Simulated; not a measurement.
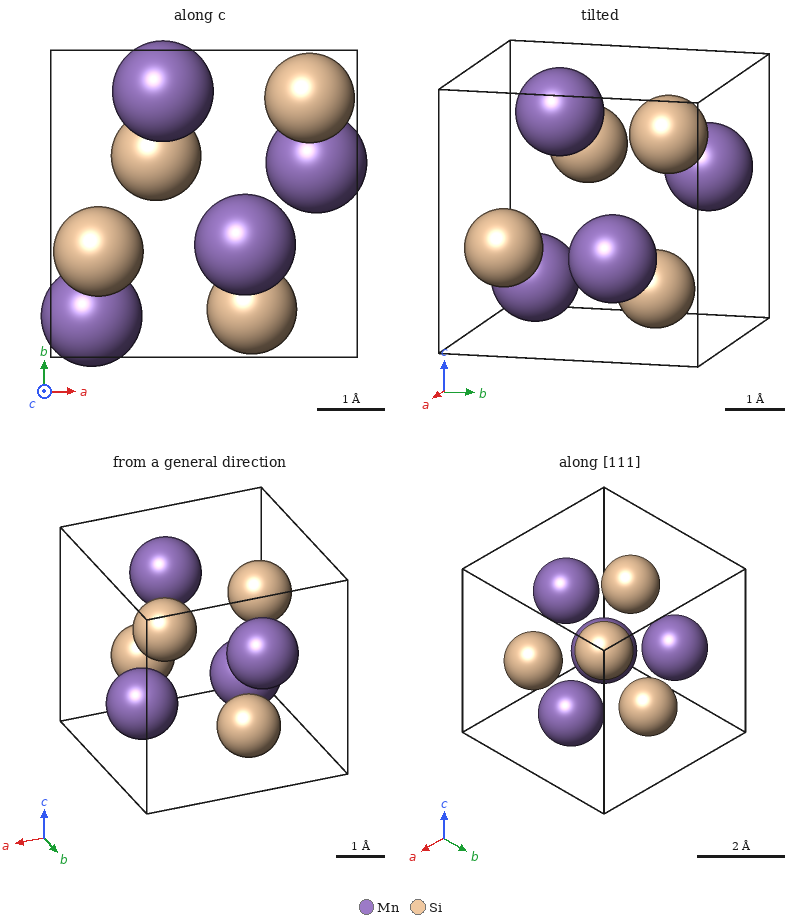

A spheres-only picture of a crystal structure, seen along the c axis, slightly off an axis, from a general direction and along [111]. The edges of the conventional unit cell are marked.

Edges and angles: a = 4.62 Å, b = 4.62 Å, c = 4.62 Å, α = 90.00°, β = 90.00°, γ = 90.00°.

> Formula?

MnSi. The cell holds 4 Mn, 4 Si, counting shared atoms by their share.

> What is the space group?

P2_13 (No. 198), with Mn on 4a and Si on 4a.

Its origin is a structure based on an entry of the Crystallography Open Database. The cell was then strained or its atoms displaced on purpose. The atoms were relaxed in a fixed cell with DFT PBEsol, scalar-relativistic, plane waves, PAW.

At this level of theory the run's own cell isn't at rest (stretched, at -17 GPa), so its distances can differ from those at equilibrium, the more so the softer the solid.

Time and hardware: the PBEsol relaxation behind this (8 atoms in its input) took 57 s on 2 threads of Intel Xeon Platinum 8488C (Sapphire Rapids), with a peak memory of 0.63 GiB. The host was shared, and the program was a development build.
